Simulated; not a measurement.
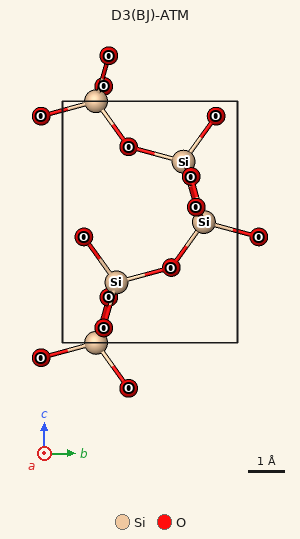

Crystalline SiO₂ (set up in P4_32_12), relaxed (cell and atoms) with several dispersion corrections. The picture shows the result with D3(BJ)-ATM. The picture is a ball-and-stick view of the cell of the calculation, seen along the a axis.

Computed with an electronic-structure code: PBE, built-in PAW. (plane-wave cutoff 420 eV; k-point mesh 6 × 6 × 4; occupations fermi-dirac; smearing width 0.05 eV; no spin polarisation; cell and atoms relaxed; force threshold 0.01 eV/Å)

```json
{"dispersion correction": "none", "volume (Å³/atom)": "?", "a (Å)": "?", "c (Å)": "?"}
{"dispersion correction": "D3(BJ)-ATM", "volume (Å³/atom)": "14.005", "a (Å)": "4.955", "c (Å)": "6.844"}
{"dispersion correction": "D3(BJ)", "volume (Å³/atom)": "13.908", "a (Å)": "4.946", "c (Å)": "6.823"}
{"dispersion correction": "D4", "volume (Å³/atom)": "13.805", "a (Å)": "4.936", "c (Å)": "6.800"}
```

One row is withheld. What does the calculation give there?

Answer. With none the volume is the largest of the series, above D3(BJ)-ATM (14.005). The calculation gives 15.284 Å³/atom (a = 5.083 Å, c = 7.098 Å). In order of volume: D4 < D3(BJ) < D3(BJ)-ATM < none; the spread is 10.7 %.

Whether another phase lies lower wasn't checked.

Time and hardware: 4 timed runs behind this (inputs of 12 atoms) took 49 to 72 s of wall time each, on 4 threads of AMD EPYC 7R43 (Zen 3). Of these: PBE+D3(BJ) cell relaxation, 49 s; PBE+D4 cell relaxation, 49 s; PBE cell relaxation, 72 s. This isn't a like-for-like benchmark. The hosts were shared, and the program was a development build.
